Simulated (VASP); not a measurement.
## BP: 7 runs along one coordinate

System: BP (2 atoms in the cell).
Method: Kohn-Sham DFT of a periodic cell, PBEsol, VASP PAW PBE potentials, recommended, no spin polarisation (VASP 6.6.1).

The 7 runs differ only in the geometry, by an even scaling of the cell at fixed fractional positions. The structure derives from an entry of the Crystallography Open Database.

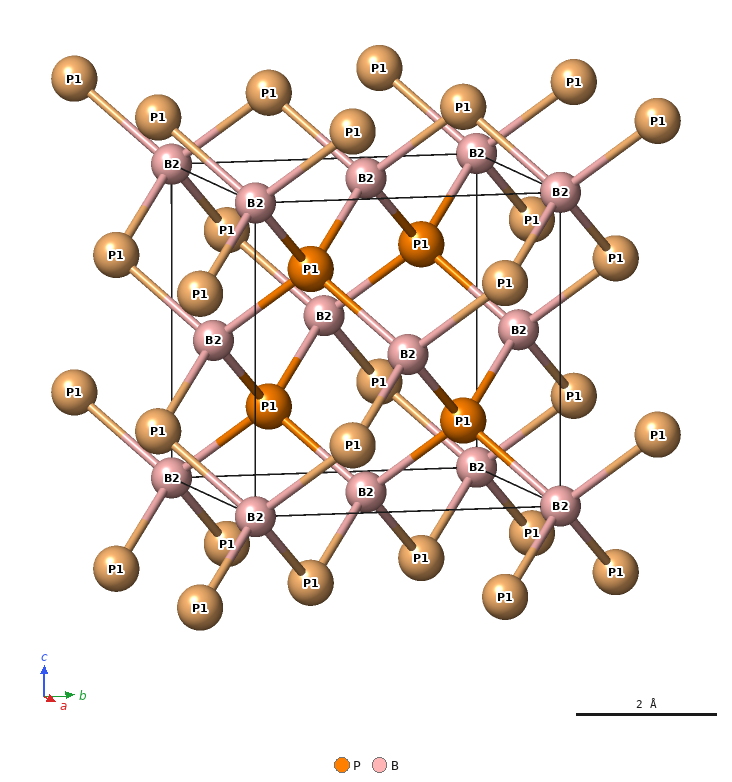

Figure 1. The structure of run 4 (ball-and-stick view of the cell 4 times as large as that of the calculation, set on its symmetry axes, seen slightly off an axis; neighbours outside the cell are drawn fainter; atoms are numbered from 1 in the order of the input).

**INCAR of run 4**
```
SYSTEM = BP
PREC = Accurate
ENCUT = 520
EDIFF = 1E-7
ISMEAR = -1
SIGMA = 0.05
LREAL = .False.
LASPH = .True.
NELM = 100
ALGO = Normal
ISIF = 2
LWAVE = .False.
LCHARG = .False.
GGA = PS
NBANDS = 11
```

**KPOINTS of run 4**
```
Automatic mesh
0
Gamma
  10 10 10
  0 0 0
```

**POSCAR of run 4**
```
BP
1.0
    0.0000000000      2.2690000000      2.2690000000
    2.2690000000      0.0000000000      2.2690000000
    2.2690000000      2.2690000000      0.0000000000
P B
1 1
Direct
    0.7500000000      0.7500000000      0.7500000000
    0.0000000000      0.0000000000      0.0000000000
```

Command:
```bash
cat potpaw_PBE.64/P/POTCAR potpaw_PBE.64/B/POTCAR > POTCAR
mpirun -np 1 vasp_std > vasp.out
```

Run 5 differs from it as follows:
```diff
-    0.0000000000      2.2690000000      2.2690000000
-    2.2690000000      0.0000000000      2.2690000000
-    2.2690000000      2.2690000000      0.0000000000
+    0.0000000000      2.2840269280      2.2840269280
+    2.2840269280      0.0000000000      2.2840269280
+    2.2840269280      2.2840269280      0.0000000000
```

**Results, with one run withheld**

```tsv
run	volume per atom (Å³)	free energy per atom, from the lowest run given (meV)	pressure (GPa)	gap on the mesh (eV)
1	10.981	15.86	9.43	1.05
2	11.214	5.07	5.30	1.08
3	11.448	0.00	1.55	1.10
4	11.682	0.16	−1.86	1.13
5	11.915	?	?	?
6	12.149	14.22	−7.75	1.18
7	12.383	27.31	−10.30	1.21
```

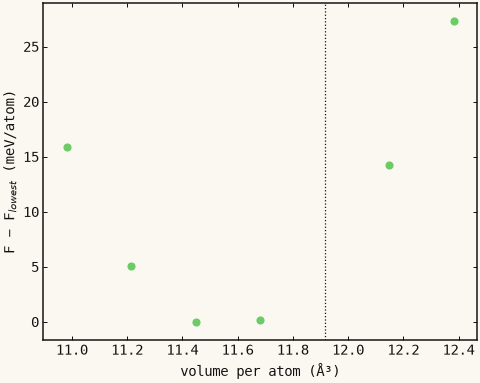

Figure 2. Free energy per atom of the runs given; the dotted line marks run 5.

What should run 5 give?

A cubic polynomial in V^(−2/3) (the Birch–Murnaghan form), fitted to the 6 runs given, misses them by under 0.01 meV per atom. With x = V^(−2/3) − 0.19486 Å⁻², it reads F = −0.33023 − 556.21 x + 3.5843e+05 x² − 1.3372e+05 x³ (meV per atom). At run 5 it gives 5.03 meV per atom, and the run itself gives 5.04. The slope of the fit gives a pressure −dF/dV of −4.87 GPa there, and the run prints −4.95 GPa. The two needn't agree exactly: the fit is approximate, and the printed stress carries an error of its own. The fit has its minimum at 11.556 Å³ per atom, where V d²F/dV² gives 169 GPa: the bulk modulus at this level, since symmetry fixes the shape and the positions. The gap on the mesh goes, without turning, from 1.05 eV in run 1 to 1.21 eV in run 7; run 5 has 1.16 eV. These are gaps of this functional on this mesh, which can miss the band edges; they aren't the measured gap.

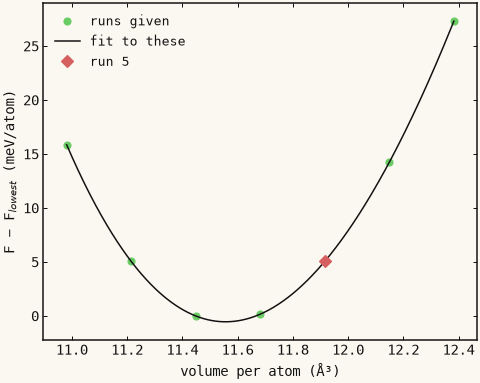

Figure 3. The fit and the withheld run.

**OSZICAR and lines of OUTCAR (run 5)**
```
N       E                     dE             d eps       ncg     rms          rms(c)
DAV:   1     0.899780924724E+01    0.89978E+01   -0.39748E+03  1034   0.654E+02
DAV:   2    -0.136846535080E+02   -0.22682E+02   -0.21670E+02  1448   0.110E+02
DAV:   3    -0.143274294307E+02   -0.64278E+00   -0.64135E+00  1282   0.160E+01
DAV:   4    -0.143301147521E+02   -0.26853E-02   -0.26849E-02  1185   0.122E+00
DAV:   5    -0.143301269918E+02   -0.12240E-04   -0.12239E-04  1266   0.833E-02    0.681E+00
DAV:   6    -0.137644435831E+02    0.56568E+00   -0.12376E+00  1166   0.467E+00    0.365E+00
DAV:   7    -0.136714410152E+02    0.93003E-01   -0.21797E-01  1280   0.230E+00    0.120E+00
DAV:   8    -0.136622642974E+02    0.91767E-02   -0.24447E-02  1209   0.870E-01    0.160E-01
DAV:   9    -0.136624032854E+02   -0.13899E-03   -0.69279E-04  1184   0.178E-01    0.942E-02
DAV:  10    -0.136624639650E+02   -0.60680E-04   -0.10789E-04  1144   0.636E-02    0.208E-02
DAV:  11    -0.136624679280E+02   -0.39630E-05   -0.51664E-06  1319   0.139E-02    0.242E-02
DAV:  12    -0.136624682889E+02   -0.36087E-06   -0.20430E-06  1173   0.639E-03    0.902E-03
DAV:  13    -0.136624682555E+02    0.33395E-07   -0.53725E-08   724   0.161E-03
   1 F= -.13662468E+02 E0= -.13662468E+02  d E =-.107769E-06
[... from OUTCAR:]
  free energy    TOTEN  =       -13.66246826 eV
  energy without entropy =      -13.66246815  energy(sigma->0) =      -13.66246820
 E-fermi :   7.7329     XC(G=0): -10.9626     alpha+bet :-13.9230
  free  energy   TOTEN  =       -13.6624682555 eV
  energy  without entropy=      -13.6624681477  energy(sigma->0) =      -13.66246820
```

Wall times with 2 atoms in the input: PBEsol equation of state (6 runs), 6 to 9 s each; PBEsol single point, 8.4 s. They ran on one MPI rank of Intel Xeon Platinum 8375C (Ice Lake). The times give a sense of scale, and aren't a controlled comparison. The hosts were shared with other jobs, which can slow a run.
